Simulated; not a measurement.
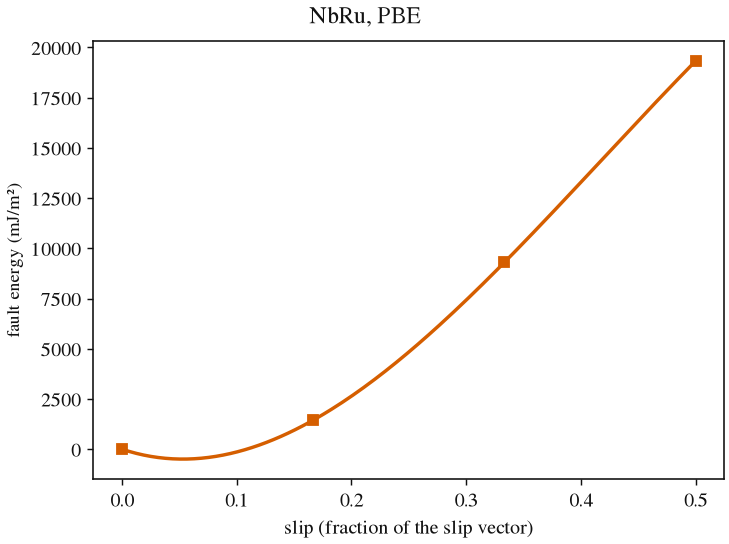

Plotted: fault energy against slip for NbRu, space group Pm-3m (No. 221).

Structure:
```xyz
6
Lattice="0.0000 -3.1733 0.0000 0.0000 0.0000 -3.1733 9.5200 0.0000 0.0000" Properties=species:S:1:pos:R:3 pbc="T T T"
Nb    2.3798    0.0000    0.0000
Nb    5.5531    0.0000    0.0000
Nb    8.7265    0.0000    0.0000
Ru    0.7932   -1.5867   -1.5867
Ru    3.9665   -1.5867   -1.5867
Ru    7.1398   -1.5867   -1.5867
```

Method: rigid slide of a crystal across a plane by tilting cell vector c, one fault a cell, unrelaxed, by plane-wave density functional theory with PAW datasets, free energies less that of the undisturbed cell; scalar-relativistic. Level: PBE, no spin polarisation.

- wave cutoff: 420 eV
- k mesh: 19×19×7
- occupations: Gaussian
- smearing width: 0.15 eV
- k shift: (0, 0, 0) (mesh steps)
- start: relaxed
- height of the cut: 0 (fraction of cell vector c)
- slip vector: (1, -1) (multiples of cell vectors a and b)

### How high is the barrier to slip, and is there a metastable fault?

The highest fault energy among the points, a lower bound to the barrier to rigid slip along this vector, is 19300 mJ/m² at slip 0.5, half-way along the vector; no local minimum, hence no metastable fault, shows among the points.

Caveats: atoms far too close at some points of the scan.

Time and hardware: 4 of the runs behind this (PBE single point; inputs of 6 atoms) took 35 s to 3.1 min of wall time each, on 2 threads of Arm Neoverse V1. Launch command: `dft run input.yaml --threads 2 --pin off --max-ram 5120MiB --backend cpu --events-out ev --progress --plain --runs-dir out`. The hosts were shared, so the times are rough. The program was a development build.
